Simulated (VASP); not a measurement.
Run report: LaAl₂Ge₂, density-of-states run (part 2 of 2)

LaAl₂Ge₂ (P-3m1, 5 atoms in the cell); Kohn-Sham DFT of a periodic cell, r2SCAN with D4, VASP PAW PBE potentials, gw, no spin polarisation (VASP 6.6.1); cutoff 600 eV, 7×7×4 k-mesh, tetrahedron occupations. The structure derives from an entry of the Crystallography Open Database.

**Parts of OUTCAR, continued**
```
 k-point     1 :       0.0000    0.0000    0.0000
  band No.  band energies     occupation
      1     -27.9480      2.00000
      2     -18.7684      2.00000
      3     -18.7684      2.00000
      4     -18.7678      2.00000
      5     -18.7678      2.00000
      6     -18.7468      2.00000
      7     -18.7464      2.00000
      8     -18.7350      2.00000
      9     -18.7350      2.00000
     10     -18.7333      2.00000
     11     -18.7333      2.00000
     12     -11.4598      2.00000
     13     -11.1019      2.00000
     14     -11.1019      2.00000
     15      -5.5598      2.00000
     16      -3.1371      2.00000
     17       0.7914      2.00000
     18       3.7517      2.00000
     19       3.7517      2.00000
     20       5.3777      2.00000
     21       5.5320      2.00000
     22       5.5320      2.00000
     23       6.0955      2.02077
     24       6.7910      0.00000
     25       7.2814      0.00000
     26       7.2814      0.00000
     27       7.8912      0.00000
     28       7.9109      0.00000
     29       7.9432      0.00000
     30       7.9951      0.00000

 k-point     2 :       0.1429    0.0000    0.0000
  band No.  band energies     occupation
      1     -27.9425      2.00000
      2     -18.7689      2.00000
      3     -18.7682      2.00000
      4     -18.7673      2.00000
      5     -18.7666      2.00000
      6     -18.7462      2.00000
      7     -18.7460      2.00000
      8     -18.7355      2.00000
      9     -18.7353      2.00000
     10     -18.7331      2.00000
     11     -18.7329      2.00000
     12     -11.4318      2.00000
     13     -11.1918      2.00000
     14     -11.1194      2.00000
     15      -5.3393      2.00000
     16      -3.1030      2.00000
     17       1.0586      2.00000
     18       2.4904      2.00000
     19       3.6289      2.00000
     20       4.0572      2.00000
     21       4.9764      2.00000
     22       5.3112      2.00000
     23       6.3180      1.14378
     24       6.9700      0.00000
     25       7.5007      0.00000
     26       7.6561      0.00000
     27       7.7570      0.00000
     28       7.8621      0.00000
     29       8.1170      0.00000
     30       8.3170      0.00000

 k-point     3 :       0.2857    0.0000    0.0000
  band No.  band energies     occupation
      1     -27.9301      2.00000
      2     -18.7693      2.00000
      3     -18.7672      2.00000
      4     -18.7668      2.00000
      5     -18.7645      2.00000
      6     -18.7451      2.00000
      7     -18.7447      2.00000
      8     -18.7360      2.00000
      9     -18.7358      2.00000
     10     -18.7334      2.00000
     11     -18.7322      2.00000
     12     -11.3899      2.00000
     13     -11.3606      2.00000
     14     -11.1583      2.00000
     15      -4.7380      2.00000
     16      -3.0455      2.00000
     17       0.8508      2.00000
     18       1.5672      2.00000
     19       2.6447      2.00000
     20       3.3563      2.00000
     21       4.2692      2.00000
     22       4.4104      2.00000
     23       5.7295      2.24762
     24       7.4547      0.00000
     25       7.7883      0.00000
     26       7.9019      0.00000
     27       8.1740      0.00000
     28       8.2348      0.00000
     29       8.3451      0.00000
     30       8.3967      0.00000

 k-point     4 :       0.4286   -0.0000    0.0000
  band No.  band energies     occupation
      1     -27.9200      2.00000
      2     -18.7692      2.00000
      3     -18.7667      2.00000
      4     -18.7664      2.00000
      5     -18.7628      2.00000
      6     -18.7444      2.00000
      7     -18.7436      2.00000
      8     -18.7360      2.00000
      9     -18.7358      2.00000
     10     -18.7342      2.00000
     11     -18.7318      2.00000
     12     -11.5288      2.00000
     13     -11.3131      2.00000
     14     -11.1892      2.00000
     15      -3.9547      2.00000
     16      -3.1660      2.00000
     17      -0.2508      2.00000
     18       1.1498      2.00000
     19       2.9840      2.00000
     20       3.1501      2.00000
     21       3.6644      2.00000
     22       3.8789      2.00000
     23       5.3294      2.28596
     24       7.6414      0.00000
     25       8.0686      0.00000
     26       8.1281      0.00000
     27       8.3070      0.00000
     28       8.3124      0.00000
     29       8.4030      0.00000
     30       8.4725      0.00000

 k-point     5 :       0.1429    0.1429    0.0000
  band No.  band energies     occupation
      1     -27.9335      2.00000
      2     -18.7694      2.00000
      3     -18.7673      2.00000
      4     -18.7662      2.00000
      5     -18.7657      2.00000
      6     -18.7453      2.00000
      7     -18.7452      2.00000
      8     -18.7360      2.00000
      9     -18.7356      2.00000
     10     -18.7331      2.00000
     11     -18.7325      2.00000
     12     -11.3858      2.00000
     13     -11.3188      2.00000
     14     -11.1605      2.00000
     15      -4.9280      2.00000
     16      -3.0500      2.00000
     17       1.3928      2.00000
     18       1.4671      2.00000
     19       2.7450      2.00000
     20       3.2108      2.00000
     21       4.1580      2.00000
     22       4.9905      2.00000
     23       6.6615      0.11438
     24       6.9634      0.00000
     25       7.7140      0.00000
     26       7.8906      0.00000
     27       7.9672      0.00000
     28       8.1953      0.00000
     29       8.3321      0.00000
     30       8.3626      0.00000

 [... the levels of 18 k-points are left out ...]

 k-point    24 :       0.4286   -0.0000    0.5000
  band No.  band energies     occupation
      1     -27.9200      2.00000
      2     -18.7702      2.00000
      3     -18.7657      2.00000
      4     -18.7654      2.00000
      5     -18.7637      2.00000
      6     -18.7446      2.00000
      7     -18.7440      2.00000
      8     -18.7366      2.00000
      9     -18.7346      2.00000
     10     -18.7334      2.00000
     11     -18.7329      2.00000
     12     -11.5263      2.00000
     13     -11.3164      2.00000
     14     -11.1889      2.00000
     15      -4.1367      2.00000
     16      -2.8706      2.00000
     17      -0.0059      2.00000
     18       0.4384      2.00000
     19       2.7111      2.00000
     20       2.9361      2.00000
     21       4.7011      2.00000
     22       4.9381      2.00000
     23       5.6315      2.08287
     24       6.2995      0.03444
     25       7.6846      0.00000
     26       8.1684      0.00000
     27       8.3166      0.00000
     28       8.3392      0.00000
     29       8.4040      0.00000
     30       8.4917      0.00000

 [... further k-points ...]

------------------------ aborting loop because EDIFF is reached ----------------------------------------

  DFT-D4 for vdW energy calculation

  Edisp (eV):   -0.54272

  FORCE on cell =-STRESS in cart. coord.  units (eV):
  Direction    XX          YY          ZZ          XY          YZ          ZX
  --------------------------------------------------------------------------------------
  -------------------------------------------------------------------------------------
  Total       0.64082     0.64082     0.89577     0.00000     0.00000    -0.00000
  in kB       9.15554     9.15554    12.79803     0.00000     0.00000    -0.00000
  external pressure =       10.37 kB  Pullay stress =        0.00 kB

 VOLUME and BASIS-vectors are now :
 -----------------------------------------------------------------------------
  energy-cutoff  :      600.00
  volume of cell :      112.14
      direct lattice vectors                 reciprocal lattice vectors
     4.297000000  0.000000000  0.000000000     0.232720503  0.134361245  0.000000000
    -2.148500000  3.721311160  0.000000000     0.000000000  0.268722490  0.000000000
     0.000000000  0.000000000  7.013000000     0.000000000  0.000000000  0.142592329

 POSITION                                       TOTAL-FORCE (eV/Angst)
 -----------------------------------------------------------------------------------
      0.00000      0.00000      0.00000        -0.000000      0.000000      0.000000
      2.14850      1.24044      5.10603        -0.000000      0.000000     -0.111740
     -0.00000      2.48087      1.90697         0.000000     -0.000000      0.111740
      2.14850      1.24044      2.53380        -0.000000      0.000000      0.105439
     -0.00000      2.48087      4.47920        -0.000000      0.000000     -0.105439
 -----------------------------------------------------------------------------------
    total drift:                                0.000000      0.000000     -0.000000

  FREE ENERGIE OF THE ION-ELECTRON SYSTEM (eV)
  ---------------------------------------------------
  free  energy   TOTEN  =       -74.0140172572 eV

  energy  without entropy=      -74.0140172572  energy(sigma->0) =      -74.01401726

 total charge

# of ion       s       p       d       f       tot
--------------------------------------------------
    1        2.031   5.575   0.558   0.104   8.268
    2        1.072   1.363   9.972   0.000  12.406
    3        1.072   1.363   9.972   0.000  12.406
    4        0.469   0.435   0.063   0.000   0.967
    5        0.469   0.435   0.063   0.000   0.967
--------------------------------------------------
tot          5.113   9.170  20.627   0.104  35.014
```

**CONTCAR**
```
LaAl2Ge2
   1.00000000000000
     4.2969999999999997    0.0000000000000000    0.0000000000000000
    -2.1484999999999999    3.7213111601000000    0.0000000000000000
     0.0000000000000000    0.0000000000000000    7.0129999999999999
  La              Ge              Al
     1     2     2
Direct
     0.0000000000000000    0.0000000000000000    0.0000000000000000
     0.6666666667000030    0.3333333332999970    0.7280799999999985
     0.3333333332999970    0.6666666667000030    0.2719200000000015
     0.6666666667000030    0.3333333332999970    0.3613000000000000
     0.3333333332999970    0.6666666667000030    0.6387000000000000

  0.00000000E+00  0.00000000E+00  0.00000000E+00
  0.00000000E+00  0.00000000E+00  0.00000000E+00
  0.00000000E+00  0.00000000E+00  0.00000000E+00
  0.00000000E+00  0.00000000E+00  0.00000000E+00
  0.00000000E+00  0.00000000E+00  0.00000000E+00
```

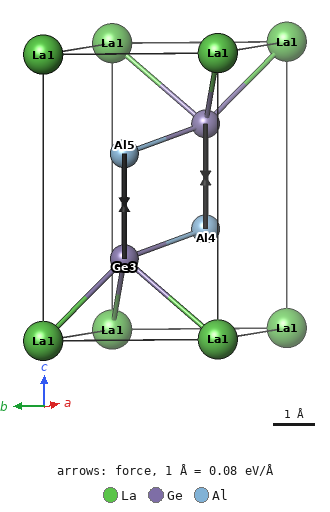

Fig. 1: Forces on the atoms as black arrows (ball-and-stick view of the cell of the calculation, seen at an oblique angle; atoms are numbered from 1 in the order of the input). The largest act on Ge2, Ge3 (0.11 eV/Å); Al4, Al5 (0.11 eV/Å). The geometry is not a stationary point of this energy.

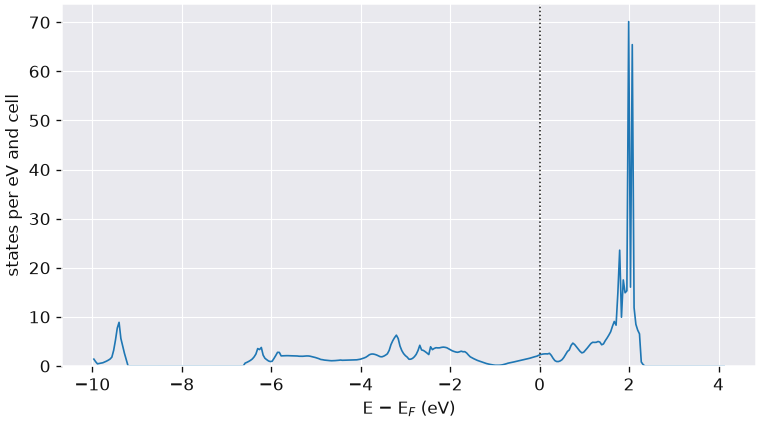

Fig. 2: Density of states from the levels on the mesh of the run, whose fine structure reflects that mesh, with energies from the Fermi level of the run. At the top of the window the curve may fall because the computed bands end.

This output came from the following input.

**INCAR**
```
SYSTEM = LaAl2Ge2
ALGO     = Normal         ! electronic algorithm
EDIFF    = 1E-6           ! SCF threshold, eV
ENCUT    = 600            ! plane-wave cutoff, eV
ISIF     = 2              ! what is computed and relaxed
ISMEAR   = -5             ! smearing method
IVDW     = 13             ! dispersion correction
LASPH    = .True.         ! aspherical terms in the spheres
LCHARG   = .False.        ! write CHGCAR
LMAXMIX  = 6              ! l up to which the mixer works
LMIXTAU  = .True.       
LORBIT   = 11             ! projections on sites
LREAL    = .False.        ! projectors in reciprocal space
LWAVE    = .False.        ! write WAVECAR
METAGGA  = R2SCAN         ! meta-GGA
NBANDS   = 30             ! bands
NEDOS    = 2001           ! points of the DOS
NELM     = 100            ! most SCF steps
PREC     = Accurate       ! precision mode
SIGMA    = 0.1            ! smearing width, eV
VDW_A1   = 0.51559235   
VDW_A2   = 5.77342911   
VDW_S6   = 1.0          
VDW_S8   = 0.6018749
```

**KPOINTS**
```
k-points
0
Gamma
  7 7 4
  0 0 0
```

**POSCAR**
```
LaAl2Ge2
1.0
    4.2970000000      0.0000000000      0.0000000000
   -2.1485000000      3.7213111601      0.0000000000
    0.0000000000      0.0000000000      7.0130000000
La Ge Al
1 2 2
Direct
    0.0000000000      0.0000000000      0.0000000000
    0.6666666667      0.3333333333      0.7280800000
    0.3333333333      0.6666666667      0.2719200000
    0.6666666667      0.3333333333      0.3613000000
    0.3333333333      0.6666666667      0.6387000000
```

Run as:
```bash
cat potpaw_PBE.64/La_GW/POTCAR potpaw_PBE.64/Ge_d_GW/POTCAR potpaw_PBE.64/Al_GW/POTCAR > POTCAR
mpirun -np 1 vasp_std > vasp.out
```

**Key numbers**

```csv
quantity,value
outcome,converged
space group (tolerance 0.01 Å),P-3m1 (164)
electrons treated,45
free energy,−74.0140 eV
dispersion energy,−0.5427 eV
Fermi energy of the self-consistent step,6.337 eV
gap on the k-point mesh,none (metallic)
pressure,1.04 GPa
largest force (length of the vector),0.112 eV/Å
hardware,"1 thread of AMD EPYC (Zen 5), 128 GiB of memory available, shared host"
wall time,9.6 min
peak memory,0.36 GiB
```
